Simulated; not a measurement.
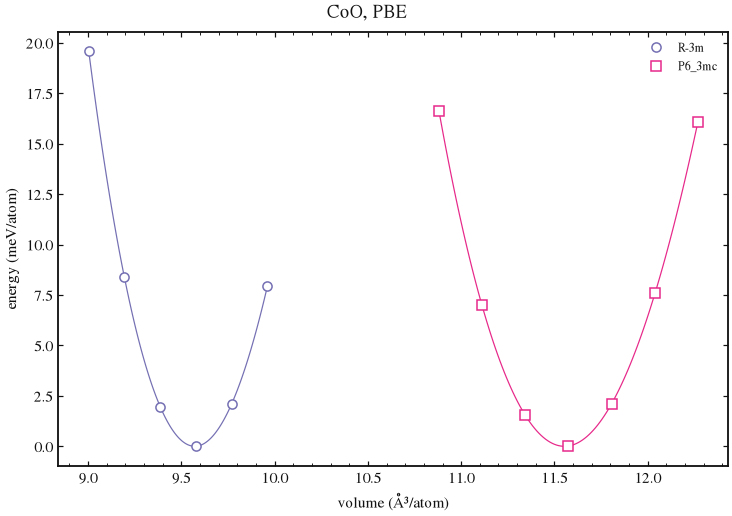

The figure shows the energy against volume, with one curve for each structure, for CoO. Each energy curve has its own zero, so the curves don't rank the structures.

Method: all-electron LAPW DFT, collinear spins; energies at scaled volumes of the given cell, shape and fractions fixed, counted from the fit's minimum, third-order Birch-Murnaghan fit. Level: PBE, collinear spin.

| setting | value |
| --- | --- |
| occupations | Fermi–Dirac |
| smearing width | 0.05 eV |
| potentials | all electron LAPW, scalar relativistic |

Settings that differ: R-3m: k mesh 11×11×11; P6_3mc: k mesh 10×10×5.

Question: Order the curves by fitted equilibrium volume, smallest first.

Answer: R-3m 9.572, P6_3mc 11.554 Å³/atom.

Question: Order the curves by fitted bulk modulus, smallest first.

Answer: P6_3mc 125.8, R-3m 170.2 GPa.

Note: the program warns: seeded moment not kept (P6_3mc); the atomic fractions, and in a volume scan the shape, are frozen while scaling, which makes layered, chain and framework solids too stiff.

Run times: of two timed runs behind this (PBE equation of state; inputs of 2 to 4 atoms), the shorter needed 3.3 min of wall time and the longer 5.2 min, on 2 to 4 threads of AMD EPYC 7R43 (Zen 3) or Intel Xeon 6975P-C (Granite Rapids). The hosts were shared with other jobs. The program was a development build.
